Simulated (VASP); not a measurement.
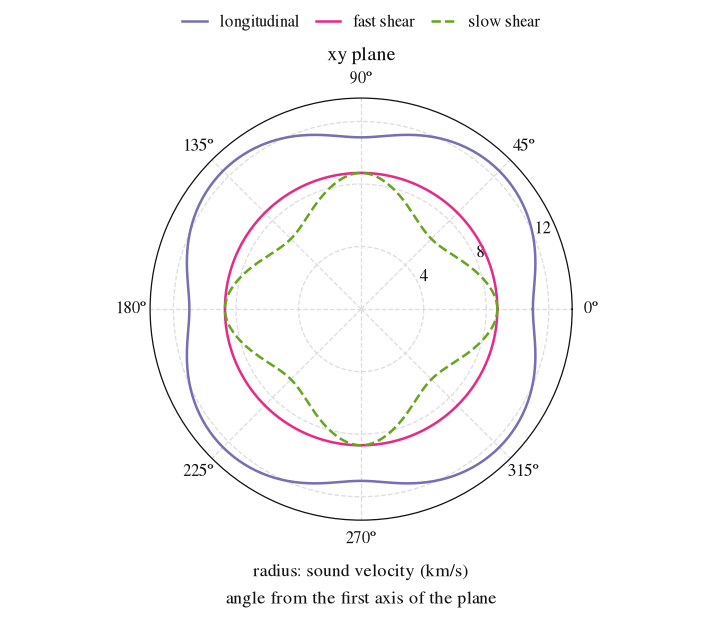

The figure shows the sound velocities against the direction of travel in the xy plane, from the elastic constants and the density for SiC, space group F-43m (No. 216).

Structure:
```
CELL_PARAMETERS angstrom
0.00000 2.18924 2.18924
2.18924 0.00000 2.18924
2.18924 2.18924 0.00000
ATOMIC_POSITIONS crystal
Si 0.00000 0.00000 0.00000
C 0.25000 0.25000 0.25000
```

Calculation (VASP 6.6.1): plane-wave DFT, no spin polarisation; elastic constants in Voigt order on the axes of the given cell. Level: PBE.

| setting | value |
| --- | --- |
| k mesh | 10×10×10 |
| occupations | Gaussian |
| smearing width | 0.03 eV |
| potentials | VASP PAW PBE potentials, recommended |
| wave cutoff | 600 eV |
| read at | relaxed atoms |

The cell shown is the relaxed one, at which the result was read.

**How fast does sound travel along the Cartesian axes?**

Along x the longitudinal wave runs at 10.99 km/s and the transverse ones at 8.71 and 8.71 km/s, the same along y and z; along x + y they run at 12.50, 8.71 and 6.35 km/s (density 3.17 g/cm³).

Time and hardware: the PBE elastic-constant run behind this (2 atoms in its input) took 8.5 min of wall time on one MPI rank of AMD EPYC 7R13 (Zen 3). Launch command: `mpirun -np 1 vasp_std > vasp.out`. The host was shared with other jobs.
